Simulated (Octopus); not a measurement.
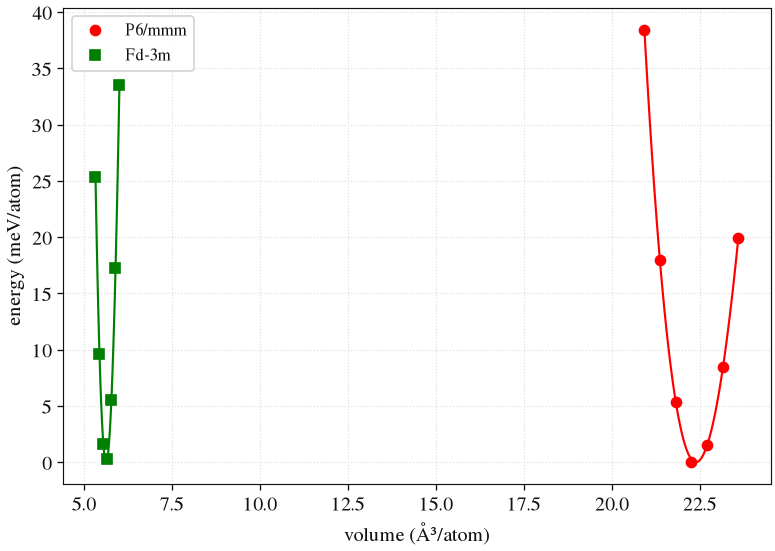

The plot gives the computed energy against volume, with one curve for each structure, for C. Each energy curve has its own zero, so the curves don't rank the structures.

How it was computed, with Octopus 16.4: DFT on a real-space grid with pseudopotentials, no spin polarisation; energies at scaled volumes of the given cell, shape and fractions fixed, counted from the fit's minimum, third-order Birch-Murnaghan fit. Level: PBEsol.

```csv
setting,value
occupations,Fermi–Dirac
smearing width,0.05 eV
potentials,pseudodojo_pbesol
```

Settings that differ: P6/mmm: k mesh 12×12×3; Fd-3m: k mesh 13×13×13.

The numbers behind the figure:

P6/mmm:
```tsv
volume (Å³/atom)	energy (meV/atom)
20.93	38.40
21.38	17.94
21.82	5.37
22.27	0.06
22.71	1.54
23.16	8.47
23.60	19.94
```

Fd-3m:
```tsv
volume (Å³/atom)	energy (meV/atom)
5.3315	25.35
5.4450	9.62
5.5584	1.60
5.6718	0.27
5.7853	5.52
5.8987	17.23
6.0122	33.51
```

Keep in mind: shape and atomic fractions are frozen while scaling, which makes layered, chain and framework solids too stiff.

Cost: 16 timed runs behind this (PBEsol equation of state; inputs of 2 atoms) took 3.1 to 31 min of wall time each (median 4.1 min), on one thread of Arm Neoverse V2 or Intel Xeon Platinum 8375C (Ice Lake). The hosts were shared, so the times are rough.
